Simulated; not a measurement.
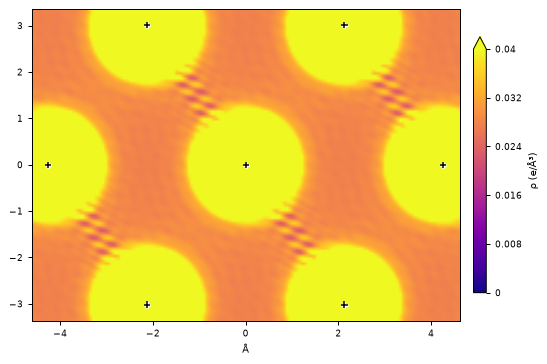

The valence pseudo-density on a plane through atoms (crosses mark nuclei in the plane).

All numbers below come from DFT, PBE, PAW with the program's default frozen-core files, scalar-relativistic.

Candidates:
A. Na, a = 4.26 Å, b = 4.26 Å, c = 4.26 Å, α = 90.00°, β = 90.00°, γ = 90.00°. Space group Im-3m; computed without spin polarisation.
B. FeSi$_{2}$, a = 2.74 Å, b = 2.74 Å, c = 5.23 Å, α = 90.00°, β = 90.00°, γ = 90.00°. Space group P4/mmm; computed pressure about −7 GPa in this cell; the program warned that a starting moment wasn't kept; spin-polarised, but the moments vanished.

Which system is this?

Candidate A: Na on the (011̄) plane of the conventional cell, which holds Na. Na–Na (3.69 Å): ρ is about 0.03 e/Å³ halfway.

Of two timed runs behind this, the shorter needed 2.4 s of wall time and the longer 30 s, on one thread of Arm Neoverse V1. The hosts were shared with other jobs. The program was a development build.
